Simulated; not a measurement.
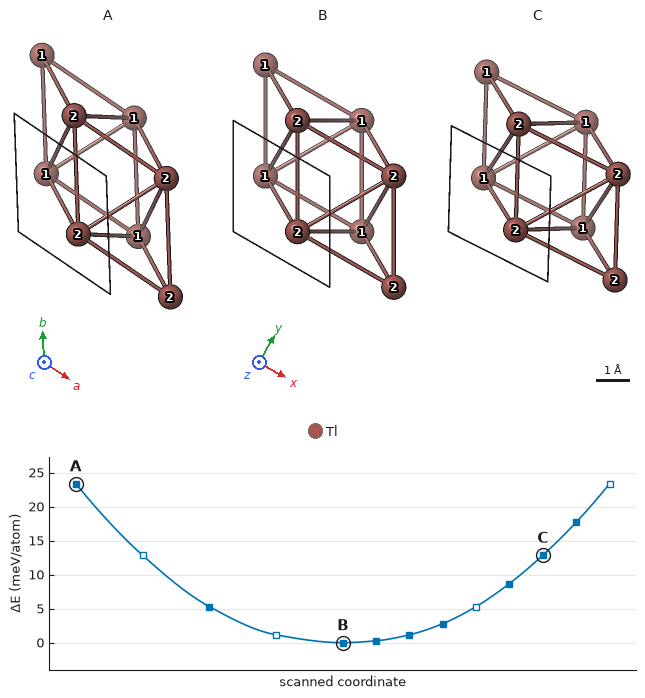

A scan of a crystal of Tl (P6_3/mmc) along one coordinate. x, y and z are the Cartesian axes of the input. Hollow markers are points alike by symmetry, not computed again. Style: ball-and-stick. Shown: the cell of the calculation, repeated 2 × 2 × 1 with one cell outlined, along the c axis.

Level of theory: DFT PBE, scalar-relativistic, plane waves, PAW. (plane-wave cutoff 420 eV; k-point mesh 18 × 18 × 10; occupations gaussian; smearing width 0.15 eV; no spin polarisation). Energies (free energies at the smearing named) are counted from the cell as listed in its source, which wasn't relaxed.

### What is being scanned?

The cell is strained in shear in the xy plane, with the atoms kept at their fractional coordinates. In the frames the strain is −0.15 (A), 0.00 (B), 0.1125 (C). Of the computed points the lowest is at the strain 0.00, 0.0 meV/atom. At the ends of the scan the energy is 23.4 meV/atom (−0.15) and 23.4 meV/atom (0.15). The unrelaxed reference is under a pressure of 3.2 GPa. The distortion takes the space group from P6_3/mmc to P2_1/m. At the strain −0.15 the cell of the drawing goes a 3.456 → 3.466 Å, b 3.456 → 3.683 Å, γ 120.0° → 126.3°.

Time and hardware: 9 of the runs behind this (PBE single point; inputs of 2 atoms) needed 10 to 23 s of wall time each (median 17 s), on one thread of Arm Neoverse V1 or Intel Xeon 6975P-C (Granite Rapids). The hosts were shared with other jobs. The program was a development build.
